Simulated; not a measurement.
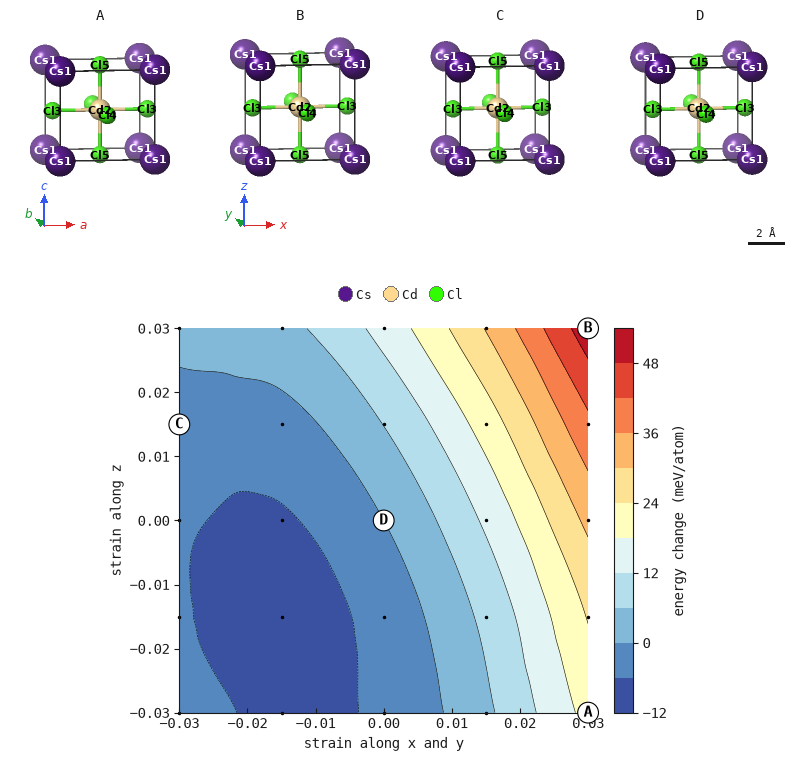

A scan of a crystal of CsCdCl$_{3}$ (Pm-3m): the cell is strained equally along x and y and separately along z, with the atoms kept at their fractional coordinates. x, y and z are the Cartesian axes of the input. The map is interpolated between the computed points (dots). The lettered frames are marked on it. Style: ball-and-stick. Shown: the cell of the calculation, along the b axis, with a slight tilt.

Method: DFT LDA, scalar-relativistic, plane waves, PAW. Settings: plane-wave cutoff 420 eV; k-point mesh 6 × 6 × 6; occupations gaussian; smearing width 0.05 eV; no spin polarisation. Energies (free energies at the smearing named) are counted from the cell as listed in its source, which wasn't relaxed.

Where is the lowest point of the map, and what else does it tell?

In pairs of (strain along x and y; strain along z): the lowest computed point lies at (−0.015, −0.015) (−8.6 meV/atom), the highest at (0.030, 0.030) (51.5 meV/atom). The valley is tilted: raising the in-plane strain is made harder by raising the strain along z. Over the ranges scanned the energy rises more along the first axis, the in-plane strain. The pressure runs from −4.2 GPa at (0.030, 0.030) to 1.9 GPa at (−0.030, −0.030). The frames lie at A (0.030, −0.030): 19.9 meV/atom, B (0.030, 0.030): 51.5 meV/atom, C (−0.030, 0.015): −2.9 meV/atom, D (0.000, 0.000): 0.0 meV/atom.

Time and hardware: 25 of the runs behind this (LDA single point; inputs of 5 atoms) took 5.3 to 15 s of wall time each (median 10 s), on one thread of Arm Neoverse V1. Launch command: `dft run input.yaml --threads 1 --pin off --max-ram 2560MiB --backend cpu --events-out ev --progress --plain --runs-dir out`. The hosts were shared, so the times are rough. The program was a development build.
